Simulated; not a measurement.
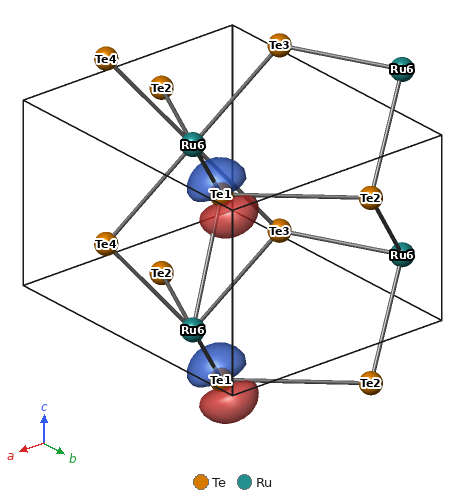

Te₂Ru: one atom of the 6-atom cell (and its periodic copies) was moved a little. Density after less density before, blue at +1 and red at −1 e/Å³, seen along [111]; cell a = 5.29 Å, b = 6.40 Å, c = 4.01 Å, α = 90.00°, β = 90.00°, γ = 90.00°. The lobes lie largely inside the PAW sphere, where the density is a smoothed one.

Space group Pnnm; the calculation finds a residual pressure of about 4 GPa at this fixed cell.

Computed with DFT PBE, scalar-relativistic, plane waves, PAW.

> Find the displaced atom and its direction.

Te1 moved towards the blue lobe, upwards in the picture. In the run the shift was 0.15 Å roughly along [0 −1 2] in the axes of the cell drawn.

> How much does the computed force on the atom change?

The force on it changes by 1.47 eV/Å along the move, against it: a stiffness of about 9.8 eV/Å² for this sublattice shift.

Timing: of two timed runs behind this (inputs of 6 atoms), the shorter needed 47 s of wall time and the longer 62 s, on 2 threads of Intel Xeon Platinum 8259CL (Skylake/Cascade Lake). The hosts were shared, and the program was a development build.
